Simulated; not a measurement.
**Si: density, localisation and related maps**

```yaml
crystal:
  lattice:
    - [4.80240, 0.00000, 0.00000]
    - [0.00000, 4.80240, 0.00000]
    - [0.00000, 0.00000, 2.64474]
  atoms:
    - { symbol: Si, position: [0.50000, 0.00000, 0.25000] }
    - { symbol: Si, position: [0.00000, 0.50000, 0.75000] }
    - { symbol: Si, position: [0.00000, 0.00000, 0.50000] }
    - { symbol: Si, position: [0.50000, 0.50000, 0.00000] }
```

Space group I4₁/amd; a cell that goes back to a database of computed crystals (as listed there, or changed since), not necessarily the ambient phase.

All numbers below come from an electronic-structure code, DFT r2SCAN, scalar-relativistic, plane waves, PAW.

Core electrons are frozen (PAW), and the valence fields are smoothed inside the atomic spheres.

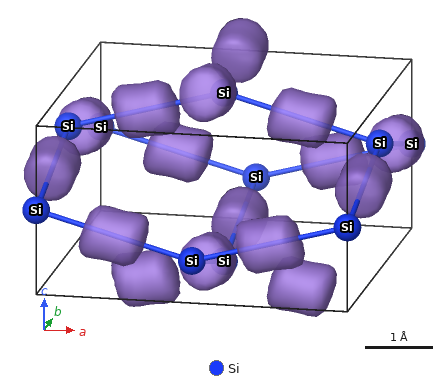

Figure 1. Isosurface of the electron localisation function at 0.8 (purple), seen slightly off an axis. Only the valence region is drawn (cores and ρ < 0.01 e/Å³ removed). Sticks mark near contacts.

### Describe the localisation domains.

The surface consists of eight regions between bonded Si–Si atoms, counted in one cell of 4 atoms. Regions shared between cells count once. Along the contacts the grid gives the following. Si–Si (2.49 Å): the ELF peaks at about 0.90 between the atoms.

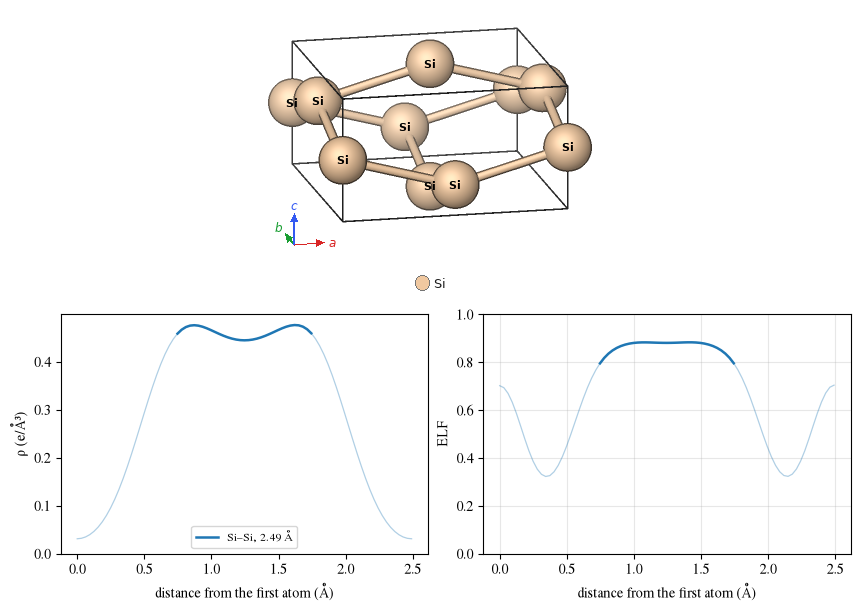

Figure 2. Valence pseudo-density and ELF along straight lines between neighbouring atoms. Thin, pale parts lie inside the atomic spheres. The structure is drawn too.

### What can be read from the curves?

Si–Si (2.49 Å): the density is about 0.44 e/Å³ at the midpoint; the ELF peaks at about 0.90 between the atoms.

### Does the calculation make it a metal, or give it a gap?

It is metallic or semimetallic at this level of theory: no gap opens.

Timing: a run of the r2SCAN single point behind this (2 atoms in its input) took 11 s on one thread of virtual AMD Turin (Zen 5), with a peak memory of 0.48 GiB. Command: `dft run input.yaml --threads 1 --pin off --max-ram 2560MiB --backend cpu --events-out ev --progress --plain --runs-dir out`. The host was shared, and the program was a development build.
